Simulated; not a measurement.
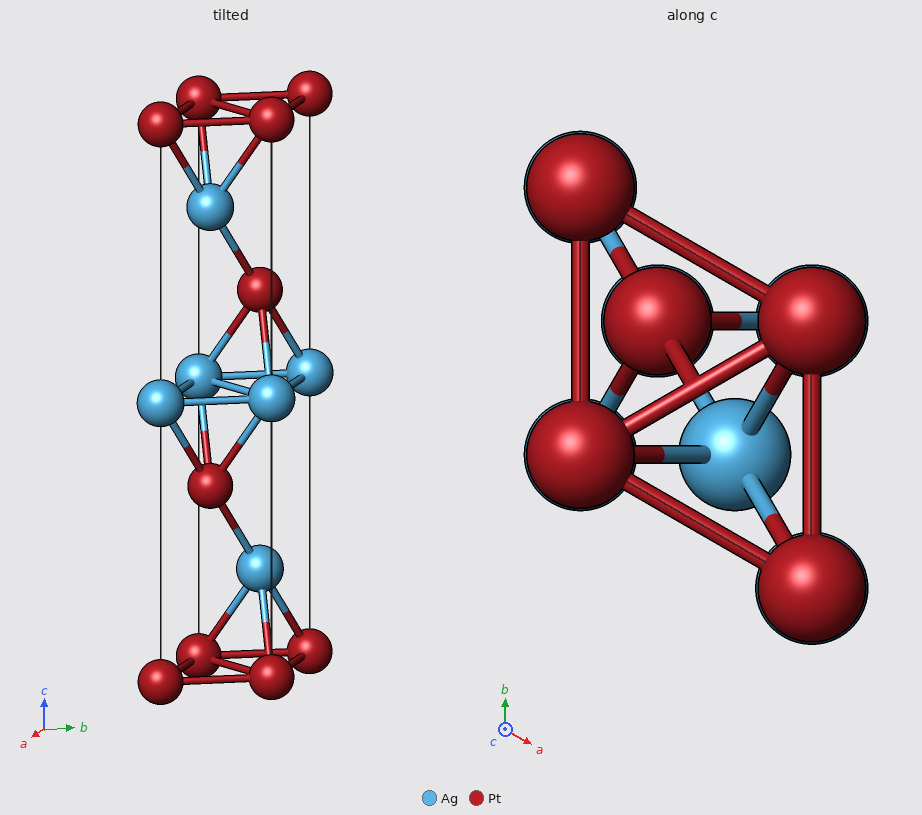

Drawn in the ball-and-stick manner and seen slightly off an axis and along the c axis. One conventional unit cell is framed, with atoms on its boundary repeated.

Cell dimensions are a = 2.813 Å, b = 2.813 Å, c = 14.357 Å, α = 90.00°, β = 90.00°, γ = 120.00°.

Bonds are drawn for Ag–Ag up to 3.15 Å, Ag–Pt up to 3.22 Å, Pt–Pt up to 3.15 Å (cut-off distances).

Count the atoms and give the formula.

Answer. AgPt. The cell holds 3 Ag, 3 Pt, counting shared atoms by their share.

What are the crystal system and the lattice centring?

Answer. Rhombohedral (trigonal R) lattice; the crystal system is trigonal.

Describe the connectivity.

Answer. The bonds build a three-dimensional framework.

The starting point was a structure listed in the Materials Project, with elements exchanged, so it need not be a known form of the compound. The geometry comes from a coarse first relaxation with the program, DFT PBE, scalar-relativistic, plane waves, PAW.

Cost: the PBE cell relaxation behind this (2 atoms in its input) took 38 s of wall time on one thread (processor not recorded). The program was a development build.
